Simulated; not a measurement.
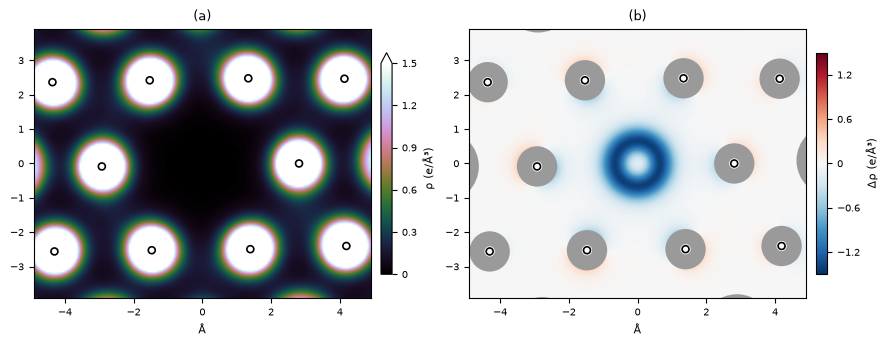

A point defect in BaTiO3, in a 40-site supercell (relaxed): (a) valence pseudo-density and (b) its difference from the perfect crystal, on a plane through the defect site (centre) and two of its neighbours; periodic copies of the defect may show near the edges. Circles mark nuclei; grey discs cover the cores in (b).

Host space group R3m; k mesh 3×3×3, Gaussian smearing of 0.05 eV; spin-polarised. Periodic copies of the defect are only 8.0 Å apart, so its states may overlap. The defect started at one place with small seeded moments; other sites and spin states weren't tried.

Level of theory: DFT PBE, scalar-relativistic, plane waves, PAW.

Q: Which defect is it: interstitial H, a barium vacancy or a titanium vacancy?

A: A barium vacancy: the site holds no atom, and the density that its bonds or shells gave is missing. Counted by group (filled d shells left out), the cell holds 2 valence electrons fewer than the perfect one, and a moment of 0.5 μB.

Run times: 14 min (neutral defect) and 33 s (perfect supercell), on 4 threads of Arm Neoverse N1, with other jobs on the host.
